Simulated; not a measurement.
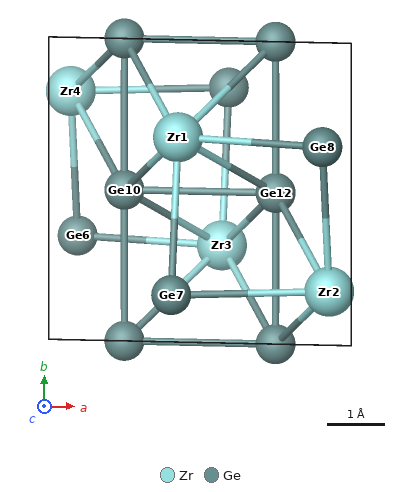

The input geometry (ball-and-stick view of the cell of the calculation, along the c axis; atoms are numbered from 1 in the order of the input). An atom can appear more than once, as a periodic image. Near neighbours in the periodic cell (some may lie outside the picture): Zr has 10 Ge at 2.79 to 3.14 Å; Ge has 2 Ge at 2.62 Å and 6 Zr at 2.79 to 3.14 Å; Ge has 4 Ge at 2.71 Å and 4 Zr at 2.91 to 2.92 Å.

Geometry relaxation of ZrGe2 (part 1 of 2)

The run: geometry relaxation of ZrGe2 (Cmcm, 12 atoms in the cell). Method and program: DFT PBE, scalar-relativistic, plane waves, PAW, no spin polarisation.

The structure derives from an entry of the Crystallography Open Database. It belongs to a series of runs on one base structure; here: 8 of 8 Si sites taken by Ge, cell and atoms relaxed. Figures and captions count atoms from 1; the log counts them from 0 in places.

**Log**
```
Engine: dft, aarch64-unknown-linux-gnu
Pseudopotentials: kind: paw
Pseudopotential: Zr, paw, valence charge 12, recommended cutoff 420 eV (normal), Zr.paw
Pseudopotential: Ge, paw, valence charge 14, recommended cutoff 420 eV (normal), Ge.paw
Functional definition: PBE
  parameter kappa = 0.804
  parameter beta = 0.06672455060314922
  exchange = pbe_x(kappa = kappa, mu = beta*pi^2/3)
  correlation = pbe_c(beta = beta)
Crystal: 12 atoms, lattice volume = 221.798 Å³
Basis set: ecut = 420 eV, 4323 PW (Γ), exchange–correlation on 80×80×108 points (8 copies of the dense FFT grid, shifted against one another)
Bands: 96, of which v1, the nominal top of the filled ones, is band 80 counted from 1 (79 counted from 0)
Symmetry: 8 space group operations
Space group: Cmcm (ITA 63), of the structure as read, at distance tolerance 6.1e-5 Å
k-points: 114 of 384
Non-local potential: Zr, projectors of the file, l = 0: 3, l = 1: 2, l = 2: 2, l = 3: 2
Non-local potential: Ge, projectors of the file, l = 0: 2, l = 1: 2, l = 2: 3, l = 3: 1
PAW form: soft (Blöchl's): semilocal exchange-correlation on the pseudo side does not see the compensation charge
PAW one-centre angular grid: Zr, 590 points (default); XC on 64 Gauss nodes
PAW one-centre angular grid: Ge, 590 points (default); XC on 64 Gauss nodes
Initial density: superposition of atomic densities (neutral atoms: chi_scale 0, normalization atom), corrected by the library's trained network
Initial wavefunctions: pseudopotential atomic-orbital guess
Functional: x = pbe(κ = 0.804, μ = 0.2195149727645171), c = pbe(β = 0.06672455060314922)
SCF iter   1: F=—  HF=-51102.523144 eV  |F-HF|=—  |Δ(HF+E_count)|=         —  Δρ=2.70e-3  dr2=2.68e-2  ethr=1.77e-3  ⟨swp⟩=6.1  Hψ=44072  notcnv=0
preconditioner: auto → Kerker (q_TF=auto, 2.584 Å⁻¹)  [metal: Δε(μ)=0.011 eV  Ē_g=20.839 eV  σ=0.100 eV  W_gap=0.06  n_scr=56 (ndim 8)  ℏωp=30.7 eV  f_vac=0.000  D(μ)=3.30/eV (n_scr^D=14)]
SCF iter   2: F=—  HF=-51102.523492 eV  |F-HF|=—  |Δ(HF+E_count)|=   3.48e-4  Δρ=1.52e-3  dr2=8.46e-3  ethr=1.67e-5  ⟨swp⟩=1.2  Hψ=12715  notcnv=0  defer=1
SCF iter   3: F=—  HF=-51102.524388 eV  |F-HF|=—  |Δ(HF+E_count)|=   8.95e-4  Δρ=3.78e-4  dr2=8.11e-4  ethr=5.29e-6  ⟨swp⟩=2.0  Hψ=11801  notcnv=0  defer=1
SCF iter   4: F=—  HF=-51102.524276 eV  |F-HF|=—  |Δ(HF+E_count)|=   1.12e-4  Δρ=1.67e-4  dr2=1.53e-4  ethr=5.07e-7  ⟨swp⟩=2.0  Hψ=17267  notcnv=0  defer=1
SCF iter   5: F=—  HF=-51102.524210 eV  |F-HF|=—  |Δ(HF+E_count)|=   6.60e-5  Δρ=8.04e-5  dr2=2.37e-5  ethr=9.56e-8  ⟨swp⟩=2.0  Hψ=17277  notcnv=0  defer=1
SCF iter   6: F=—  HF=-51102.524330 eV  |F-HF|=—  |Δ(HF+E_count)|=   1.20e-4  Δρ=1.97e-5  dr2=7.71e-7  ethr=1.48e-8  ⟨swp⟩=2.0  Hψ=12205  notcnv=0  defer=1
SCF iter   7: F=-51102.524330 eV  HF=-51102.524330 eV  |F-HF|=1.34e-8  |Δ(HF+E_count)|=   8.25e-8  Δρ=4.54e-6  dr2=6.24e-8  ethr=6.25e-11  ⟨swp⟩=12.1  Hψ=75096  notcnv=0
SCF 1 converged in 7 iterations: F = -51102.524330 eV  dr2 = 6.24e-8
  greatest PAW one-centre occupation: 0.998 electrons in one spin orbital (limit 2), on the Ge atom at site 11 (counted from 0), in its partial waves of l = 2
relax step   1: F+E_penalty+E_count = -51102.52432961 eV  Δ(F+E_penalty+E_count) = +0.000e0 eV  max|allowed force component| = 1.415e-2 eV/Å  Δτ_max = 0.0000 Å  P = -0.002 GPa  Ω = 221.798 Å³  (7 SCF iters, dr2 threshold 1.00e-7 eV, accepted)
Initial density: handed on by an earlier stage of this run
Initial wavefunctions: pseudopotential atomic-orbital guess (no wavefunctions were taken with the density)
iter 1 solved again at ethr=2.07e-9 eV; its pass at ethr=3.10e-3 eV (dr2=3.31e-6 eV) is discarded
SCF iter   1: F=—  HF=-51102.524375 eV  |F-HF|=—  |Δ(HF+E_count)|=         —  Δρ=4.55e-6  dr2=6.22e-8  ethr=2.07e-9  ⟨swp⟩=3.3  Hψ=75570  notcnv=0
preconditioner: auto → Kerker (q_TF=auto, 2.584 Å⁻¹)  [metal: Δε(μ)=0.009 eV  Ē_g=20.863 eV  σ=0.100 eV  W_gap=0.05  n_scr=56 (ndim 8)  ℏωp=30.7 eV  f_vac=0.000  D(μ)=3.27/eV (n_scr^D=14)]
SCF iter   2: F=—  HF=-51102.524330 eV  |F-HF|=—  |Δ(HF+E_count)|=   4.50e-5  Δρ=3.23e-6  dr2=3.33e-8  ethr=3.89e-11  ⟨swp⟩=2.0  Hψ=18251  notcnv=0
SCF iter   3: F=—  HF=-51102.524330 eV  |F-HF|=—  |Δ(HF+E_count)|=   4.51e-9  Δρ=1.40e-6  dr2=7.56e-9  ethr=2.08e-11  ⟨swp⟩=2.0  Hψ=14589  notcnv=0
SCF iter   4: F=-51102.524330 eV  HF=-51102.524330 eV  |F-HF|=2.98e-10  |Δ(HF+E_count)|=   1.25e-9  Δρ=4.24e-7  dr2=6.23e-10  ethr=1.00e-12  ⟨swp⟩=4.7  Hψ=59983  notcnv=0
SCF 2 converged in 4 iterations: F = -51102.524330 eV  dr2 = 6.23e-10
relax step   2: F+E_penalty+E_count = -51102.52432963 eV  Δ(F+E_penalty+E_count) = -1.767e-8 eV  max|allowed force component| = 1.407e-2 eV/Å  Δτ_max = 0.0000 Å  P = -0.002 GPa  Ω = 221.798 Å³  stress off target by 5.61e-2 GPa  SCF on the basis re-selected at this cell (its energy is not comparable with the rows above)  (4 SCF iters)
```

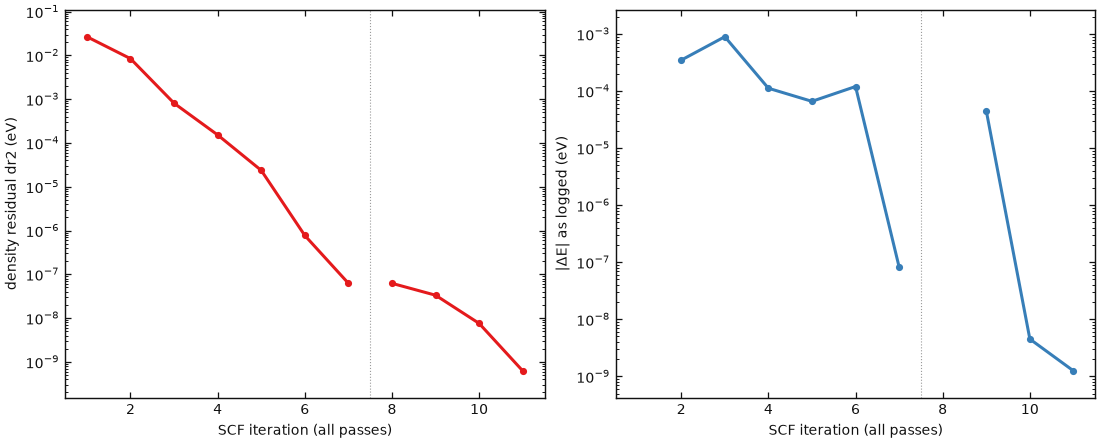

Convergence of the self-consistent field: density residual dr2 and size of the energy change against the SCF iteration. The dotted lines part the SCF passes of the relaxation: geometry steps, rejected trials and re-solves on a re-selected basis. The passes take 7 and 4 iterations.

```
basis re-selected at this cell: Δ(F+E_penalty+E_count) = -1.767e-8 eV, ΔP = +0.000 GPa vs the last step (what re-selecting the basis moved, of the pressure what is left beyond the Pulay correction that the steps carried, after the strain that the cell walked since its last selection, with what the two solves' SCF thresholds leave and, on support functions, any second-order correction that the steps lacked; it is no measure of the basis error at this ecutwfc). This SCF's stress stands 5.61e-2 GPa from its target on what of the cell is left free (relax.cell.stress_tol is 1.50e-1 GPa) and its largest allowed force component is 1.41e-2 eV/Å (relax.f_tol is 1.50e-2 eV/Å): within both
SCF converged after 4 iterations
Free energy (F): -51102.524330 eV
Harris-Foulkes:  -51102.524330 eV  (|F-HF|=2.98e-10)
Internal energy: -51102.507976 eV  (E = F + TS)
E sigma→0 (E₀):  -51102.516153 eV
Entropy (-TS):   -0.016353 eV (-1.363 meV/atom)
Fermi energy:    13.816985 eV
--- Per-component energies (eV) ---
  E_band       = -1035.422186
  E_kinetic    = 2230.582585
  E_local      = -19381.967559  (includes V_loc(G=0)·N_el)
  E_nonlocal   = 3662.221959
  E_hartree    = 8280.449689
  E_xc         = -1259.258673
  E_vxc        = -1291.767853  (∫ρ·V_xc dr)
  E_paw        = -27969.955508  (= ΣΔE_a)
  E_vpaw       = -2815.393195  (= ΣTr[D̂ρ^β])
  E_aug_tail   = 0.002503  (compensation charges beyond the density's cutoff)
  E_ewald      = -16664.582972
  E_smearing   = -0.016353  (= −TS)
  E_closure    = 0.000000  (closes the sum)
  Σ components = -51102.524330   (vs F -51102.524330, Δ=0.00e0)
--- Forces (eV/Å), atoms counted from 1 ---
  atom   1  Zr     0.00033587    -0.01407316     0.00000000
  atom   2  Zr     0.00033587    -0.01407316     0.00000000
  atom   3  Zr    -0.00033587     0.01407316     0.00000000
  atom   4  Zr    -0.00033587     0.01407316     0.00000000
  atom   5  Ge     0.00135122     0.00641298    -0.00000000
  atom   6  Ge     0.00135122     0.00641298    -0.00000000
  atom   7  Ge    -0.00135122    -0.00641298     0.00000000
  atom   8  Ge    -0.00135122    -0.00641298     0.00000000
  atom   9  Ge     0.00138521    -0.00075131    -0.00000000
  atom  10  Ge     0.00138521    -0.00075131    -0.00000000
  atom  11  Ge    -0.00138521     0.00075131     0.00000000
  atom  12  Ge    -0.00138521     0.00075131     0.00000000
  max |Σ_I F_I| component: 1.95e-18 eV/Å
--- Stress (GPa, compression-positive) ---
       -0.034438       0.002447      -0.000000
        0.002447      -0.027200      -0.000000
       -0.000000      -0.000000       0.056064
  P = ⅓ Tr σ = -0.0019 GPa (-0.019 kbar)
--- Band table (eV; the first three rows and the last of 114) ---
  k-point 0: bands = ["-35.3779", "-35.3696", "-35.3631", "-35.3631", "-13.5366", "-13.5366", "-13.5259", "-13.5144", "-13.5144", "-13.4482", "-13.4351", "-13.4348", "-13.4348", "-13.4172", "-13.4082", "-13.3848", "-10.9830", "-10.9462", "-10.9315", "-10.9104", "-10.9104", "-10.8743", "-10.8743", "-10.8613", "-10.8564", "-10.8547", "-10.8521", "-10.8521", "-10.8466", "-10.8466", "-10.8390", "-10.8087", "-10.8070", "-10.7899", "-10.7899", "-10.7867", "-10.7686", "-10.7672", "-10.7672", "-10.7606", "-10.7581", "-10.7523", "-10.7523", "-10.7485", "-10.7485", "-10.7458", "-10.7447", "-10.7025", "-10.6780", "-10.6765", "-10.6720", "-10.6720", "-10.6374", "-10.6374", "-10.6374", "-10.6221", "1.4003", "3.0359", "4.7109", "4.7109", "5.3828", "5.7179", "5.7179", "8.3743", "8.3743", "9.4913", "10.3176", "10.3176", "10.7747", "10.7747", "11.0525", "11.0700", "11.0809", "11.1281", "11.6248", "11.6248", "11.7287", "11.8118", "11.8362", "13.4939", "14.9820", "15.1858", "15.2657", "15.6711", "15.8364", "15.8437", "15.8508", "15.8508", "16.3657", "16.3925", "16.3925", "16.5255", "16.6177", "16.6177", "16.8072", "16.8072"]
  k-point 1: bands = ["-35.3779", "-35.3697", "-35.3631", "-35.3631", "-13.5366", "-13.5366", "-13.5241", "-13.5144", "-13.5144", "-13.4477", "-13.4355", "-13.4348", "-13.4348", "-13.4190", "-13.4088", "-13.3842", "-10.9830", "-10.9462", "-10.9310", "-10.9104", "-10.9104", "-10.8743", "-10.8743", "-10.8612", "-10.8602", "-10.8521", "-10.8521", "-10.8515", "-10.8466", "-10.8466", "-10.8390", "-10.8086", "-10.8070", "-10.7899", "-10.7899", "-10.7867", "-10.7686", "-10.7672", "-10.7672", "-10.7606", "-10.7580", "-10.7523", "-10.7523", "-10.7485", "-10.7485", "-10.7459", "-10.7449", "-10.7025", "-10.6778", "-10.6766", "-10.6720", "-10.6720", "-10.6374", "-10.6374", "-10.6374", "-10.6221", "1.4691", "2.8515", "4.7109", "4.7109", "5.6078", "5.7179", "5.7179", "8.3743", "8.3743", "9.5028", "10.2002", "10.3236", "10.3236", "10.7603", "10.7603", "11.0497", "11.1554", "11.5938", "11.6367", "11.6367", "11.8036", "11.8791", "11.9778", "13.3827", "14.9713", "15.2034", "15.2783", "15.4778", "15.7918", "15.7918", "15.8411", "15.9693", "16.2981", "16.4380", "16.4380", "16.6089", "16.6089", "16.7353", "16.8487", "16.8487"]
```

The PBE cell relaxation behind this (12 atoms in its input) took 3 min on 2 threads of Arm Neoverse V1, with a peak memory of 1.7 GiB. Command: `dft run input.yaml --threads 2 --pin off --max-ram 5120MiB --backend cpu --events-out ev --progress --plain --runs-dir out`. The host was shared, so the time is rough. The program was a development build.
